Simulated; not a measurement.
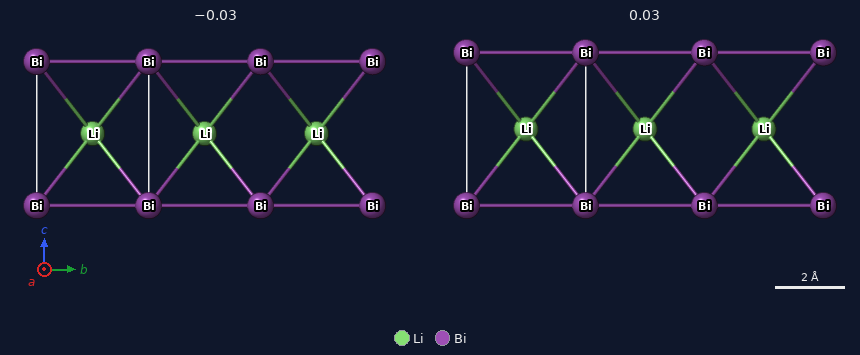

A crystal of LiBi (set up in P4/mmm), under equal strain along all axes (cell held, atoms fixed by symmetry), with energies (extrapolated to zero smearing) counted from the relaxed crystal, which is the row at zero. The picture shows the first and the last member. The picture is a ball-and-stick view of the cell of the calculation, repeated 1 × 3 × 1 with one cell outlined, seen along the a axis.

Computed with an electronic-structure code: DFT PBE, scalar-relativistic, plane waves, PAW. (plane-wave cutoff 420 eV; k-point mesh 12 × 12 × 10; occupations gaussian; smearing width 0.1 eV; no spin polarisation)

| strain | energy (meV/atom) | a (Å) | c (Å) |
| --- | --- | --- | --- |
| −0.03 | 24.72 | 3.248 | 4.177 |
| −0.02 | ? | ? | ? |
| −0.01 | 2.49 | 3.315 | 4.263 |
| 0.0 | 0.00 | 3.349 | 4.306 |
| 0.01 | 2.50 | 3.382 | 4.350 |
| 0.02 | 9.48 | 3.416 | 4.393 |
| 0.03 | 20.50 | 3.449 | 4.436 |

Fill in the missing row.

A parabola through three neighbouring rows (−0.03, −0.01, 0.0) gives, with Lagrange weights, (0.3333)(24.72) + (1.0000)(2.49) + (−0.3333)(0.00) = 10.73 meV/atom. The calculation gives 10.53 meV/atom (a = 3.282 Å, c = 4.220 Å). The estimate is 0.20 meV/atom too high. From the first member to the last: Bi–Bi 3.248 → 3.449 Å, Bi–Li 3.105 → 3.297 Å.

The whole series:

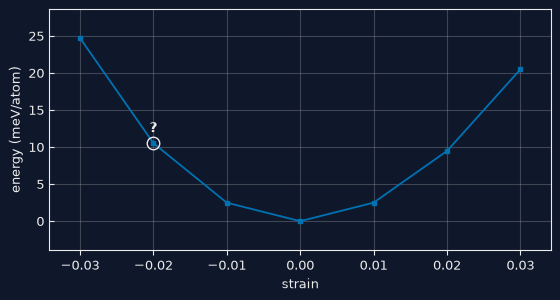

Time and hardware: 7 of the runs behind this (PBE single point; inputs of 2 atoms) needed 7.7 to 9 s of wall time each (median 8.4 s), on one thread (processor not recorded). The program was a development build.
